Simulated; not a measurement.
The cell of Al8In7SnSb16 (I-42m, No. 121). Source of the atomic positions: the geometry relaxed in a fixed cell with DFT PBE, scalar-relativistic, plane waves, PAW.

```
Al Sn In Sb
1.0
    12.83630    0.00000    0.00000
     0.00000   12.83630    0.00000
     0.00000    0.00000   12.86142
Al Sn In Sb
16 2 14 32
Direct
  0.49976 0.24877 0.24751
  0.24877 0.50024 0.75249
  0.25123 0.00024 0.74751
  0.25123 0.99976 0.25249
  0.50024 0.75123 0.24751
  0.49976 0.75123 0.75249
  0.50024 0.24877 0.75249
  0.74877 0.99976 0.74751
  0.99976 0.74877 0.74751
  0.74877 0.00024 0.25249
  0.75123 0.50024 0.24751
  0.75123 0.49976 0.75249
  0.00024 0.25123 0.74751
  0.99976 0.25123 0.25249
  0.00024 0.74877 0.25249
  0.24877 0.49976 0.24751
  0.00000 0.00000 0.00000
  0.50000 0.50000 0.50000
  0.24912 0.75088 0.99997
  0.24912 0.24912 0.00003
  0.75088 0.75088 0.00003
  0.50000 0.00000 0.50000
  0.50000 0.00000 0.00000
  0.50000 0.50000 0.00000
  0.25088 0.74912 0.49997
  0.74912 0.25088 0.49997
  0.74912 0.74912 0.50003
  0.25088 0.25088 0.50003
  0.00000 0.50000 0.00000
  0.00000 0.50000 0.50000
  0.00000 0.00000 0.50000
  0.75088 0.24912 0.99997
  0.12839 0.12839 0.85867
  0.37444 0.87631 0.86621
  0.87461 0.87461 0.36694
  0.37161 0.37161 0.35867
  0.12369 0.62556 0.86621
  0.62556 0.12369 0.86621
  0.12539 0.12539 0.36694
  0.37631 0.87444 0.36621
  0.12839 0.87161 0.14133
  0.87461 0.12539 0.63306
  0.37444 0.12369 0.13379
  0.37631 0.12556 0.63379
  0.62369 0.87444 0.63379
  0.12556 0.37631 0.63379
  0.12539 0.87461 0.63306
  0.37161 0.62839 0.64133
  0.62839 0.62839 0.35867
  0.87444 0.37631 0.36621
  0.37461 0.37461 0.86694
  0.87161 0.87161 0.85867
  0.62369 0.12556 0.36621
  0.12556 0.62369 0.36621
  0.62539 0.62539 0.86694
  0.87631 0.37444 0.86621
  0.62839 0.37161 0.64133
  0.37461 0.62539 0.13306
  0.87444 0.62369 0.63379
  0.87631 0.62556 0.13379
  0.12369 0.37444 0.13379
  0.62556 0.87631 0.13379
  0.62539 0.37461 0.13306
  0.87161 0.12839 0.14133
```

Q: Take as void every point where the procrystal density (the sum of the densities of spherically averaged neutral Hartree-Fock atoms) is below 0.01 e/bohr³. From Rb on the atoms have core potentials, so only their outer electrons count. What do the voids look like?

A: The voids take about 34 % of the cell (720 Å³ of 2119.2 Å³) and are bounded by about 1200 Å² of surface per cell. Where they connect, they form a three-dimensional network.

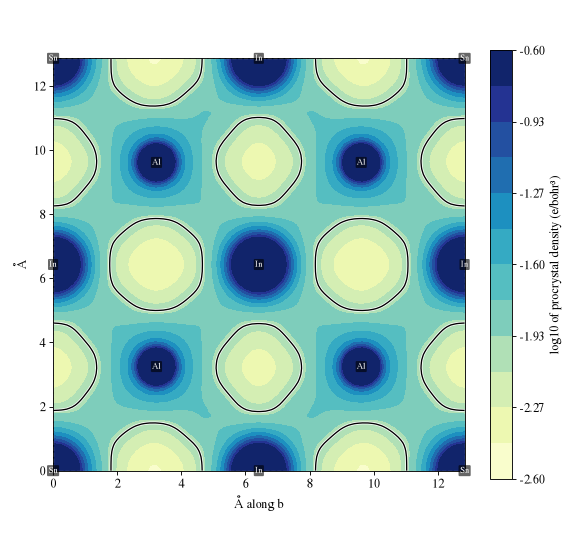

The procrystal density on the section x = 0.000 (parallel to b and c; the dashed line is one cell); the black line bounds the voids.

The PBE relaxation behind this (32 atoms in its input) took 4 min (wall time) on 4 threads of Arm Neoverse V2, with a peak memory of 4.7 GiB. Launch command: `dft run input.yaml --threads 4 --pin off --max-ram 8192MiB --backend cpu --events-out ev --progress --plain --runs-dir out`. The host was shared with other jobs. The program was a development build.
